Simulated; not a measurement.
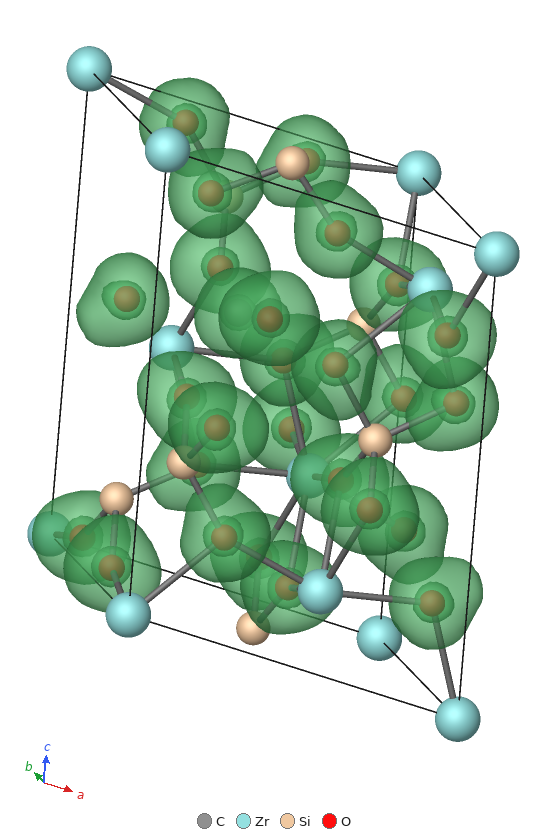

Figure. Zr5Si6CO24 (cell with a defect). Isosurface of the electron localisation function at 0.7 (green), seen slightly off an axis. Only the valence region is drawn (cores and ρ < 0.01 e/Å³ removed). Sticks mark near contacts.

Level of theory: DFT PBEsol, scalar-relativistic, plane waves, PAW.

Core electrons are frozen (PAW), and the valence fields are smoothed inside the atomic spheres.

```
CELL_PARAMETERS angstrom
-6.61617 0.00000 0.00000
0.00000 6.61617 0.00000
3.30809 -3.30809 -8.96541
ATOMIC_POSITIONS crystal
C 0.33333 0.33333 0.66667
Zr 0.66647 0.66647 0.33293
Zr 0.00020 0.00020 0.00040
Zr 0.25020 0.75020 0.50040
Zr 0.58333 0.08333 0.16667
Zr 0.91646 0.41646 0.83293
Si 0.83333 0.83333 0.66667
Si 0.16829 0.16829 0.33657
Si 0.49838 0.49838 0.99676
Si 0.75004 0.25004 0.50009
Si 0.08333 0.58333 0.16667
Si 0.41662 0.91662 0.83324
O 0.89411 0.71099 0.78821
O 0.22362 0.03146 0.44724
O 0.55999 0.37546 0.11998
O 0.62876 0.31223 0.62446
O 0.95624 0.64255 0.28510
O 0.29292 0.97713 0.95427
O 0.99570 0.31223 0.62446
O 0.32886 0.64255 0.28510
O 0.66135 0.97713 0.95427
O 0.22362 0.41578 0.44724
O 0.55999 0.74453 0.11998
O 0.89411 0.07723 0.78821
O 0.95568 0.77256 0.54512
O 0.29121 0.10668 0.21335
O 0.63521 0.44305 0.88610
O 0.68953 0.37375 0.37907
O 0.02412 0.71042 0.04824
O 0.35444 0.03791 0.70888
O 0.68953 0.00532 0.37907
O 0.02412 0.33781 0.04824
O 0.35444 0.67097 0.70888
O 0.92214 0.10668 0.21335
O 0.25089 0.44305 0.88610
O 0.58944 0.77256 0.54512
```

What do the ELF domains correspond to?

Answer. The surface consists of 24 regions on O in which the atom's valence shell and bonds are merged and one region wrapped around C (its valence shell), counted in one cell of 36 atoms. Regions shared between cells count once. Profiles from the grid: Si–O (1.61 Å): the ELF peaks at about 0.85 between the atoms. Zr–O (2.09 Å): the ELF peaks at about 0.85 in the valence shell of O, 0.6 Å from its nucleus, and drops to about 0.20 between the two atoms: no localised pair shows between them.

The PBEsol relaxation behind this (36 atoms in its input) took 24 s (wall time) on 8 threads of Arm Neoverse V1, with a peak memory of 1.4 GiB. The command was `dft run input.yaml --threads 8 --pin off --max-ram 16384MiB --backend cpu --events-out ev --progress --plain --runs-dir out`. The host was shared, and the program was a development build.
